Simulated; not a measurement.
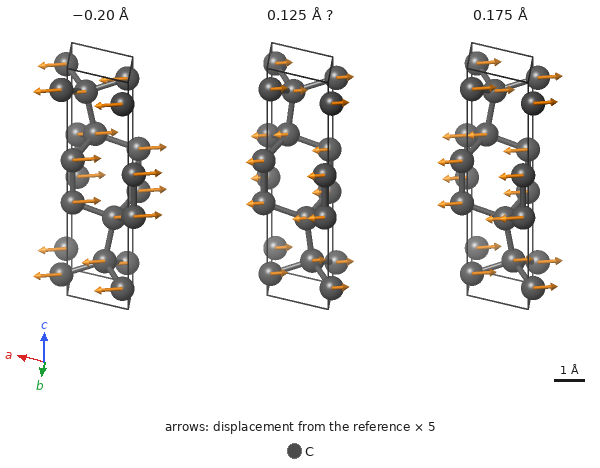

Energy scan for crystalline C (P6_3/mmc), in which a normal mode at the zone centre (one arbitrary combination within a set of 2 degenerate modes) is frozen in with the cell fixed, the amplitude being the largest displacement of an atom. Style: ball-and-stick. Shown: the cell of the calculation, repeated 1 × 1 × 1 with one cell outlined, from a free direction. Orange arrows: displacements from the reference.

Theory: DFT PBE, scalar-relativistic, plane waves, PAW. (plane-wave cutoff 420 eV; k-point mesh 12 × 12 × 4; occupations gaussian; smearing width 0.05 eV; no spin polarisation). Energies (free energies at the smearing named) are counted from the relaxed crystal.

```
largest displacement (Å)  ΔE (meV/cell)
                  −0.200            897
                  −0.100            224
                   0.000              0
                   0.025             14
                   0.050             56
                   0.075            126
                   0.125              ?
                   0.150            505
                   0.175            687
```

### One row is withheld. What is its energy?

A straight line between the two neighbours gives 379 meV/cell. A cubic through the four nearest rows (0.050, 0.075, 0.150, 0.175) gives, with Lagrange weights, (−0.2000)(56) + (0.5000)(126) + (1.0000)(505) + (−0.3000)(687) = 351 meV/cell. The calculation gives 350 meV/cell, so the cubic is 1 meV/cell too high and the straight line 29 meV/cell too high, as the curve bends upwards here.

The whole profile:

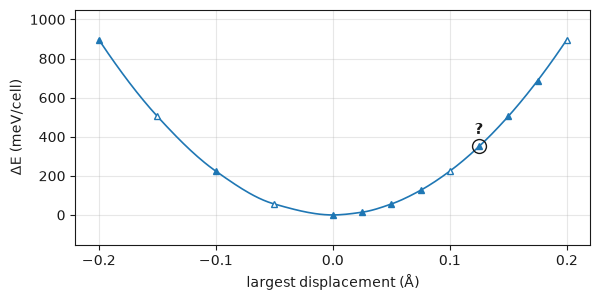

Wall times, where recorded: PBE single point (9 runs, 8 atoms), 5 to 30 s each; PBE phonon run, 73 s. They ran on 2 threads of Intel Xeon at 2.5 GHz (Skylake/Cascade Lake). Launch command: `dft run input.yaml --threads 2 --pin off --max-ram 5120MiB --backend cpu --events-out ev --progress --plain --runs-dir out`. This isn't a like-for-like benchmark. The hosts were shared, so the times are rough. The program was a development build.
